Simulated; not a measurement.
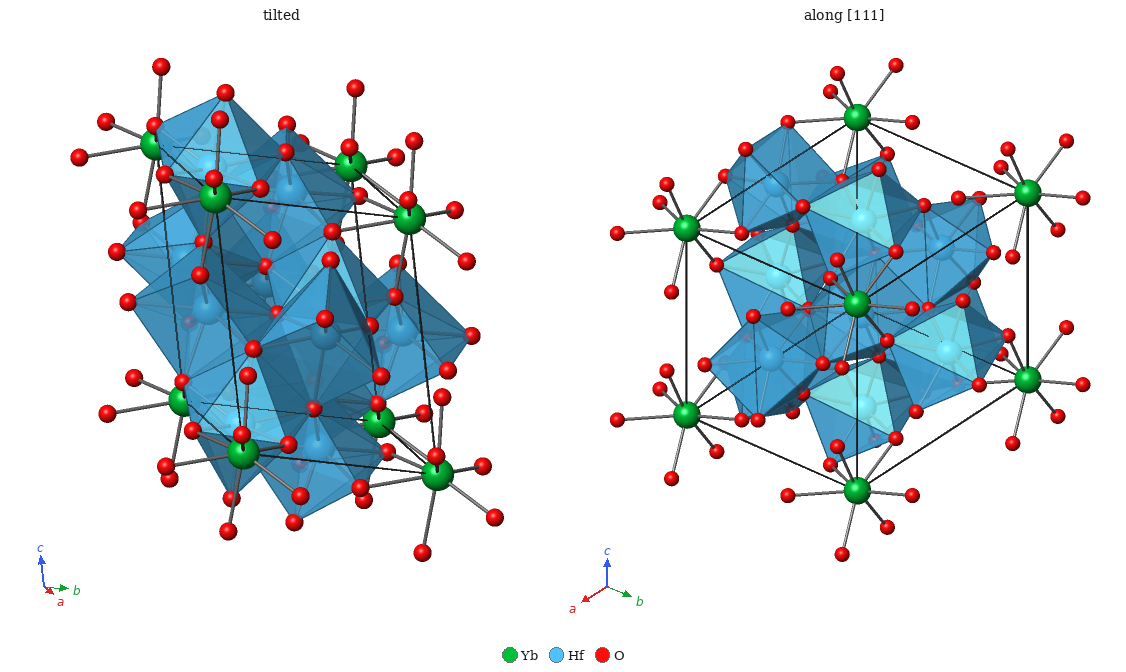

A polyhedral rendering, viewed slightly off an axis and along [111]. The simulation cell is drawn as a box. Some atoms of the next cells are drawn as well. Cell: a = 6.783 Å, b = 7.335 Å, c = 7.335 Å, α = 90.57°, β = 116.24°, γ = 116.24°.

Describe the arrangement of the atoms.

- The stoichiometry is YbHf7O16.
- The space group is P1: only translations remain.
- In the cell are 1 Yb, 7 Hf, 16 O, which makes 1 formula unit.
- The neighbours of Yb are seven O at about 2.2 to 2.3 Å. The neighbours of Hf are seven O at about 2.0 to 2.3 Å. Not all metal-metal contacts are counted.
- The bonds build a three-dimensional framework.

The structure comes from a structure listed in the Materials Project, repeated into a supercell with a point defect put in. The atoms were relaxed in a fixed cell with the program, DFT PBE+U, scalar-relativistic, plane waves, PAW.

The PBE+U relaxation behind this (24 atoms in its input) took 2.8 min on 8 threads of Arm Neoverse V1, with a peak memory of 2.2 GiB. The host was shared, and the program was a development build.
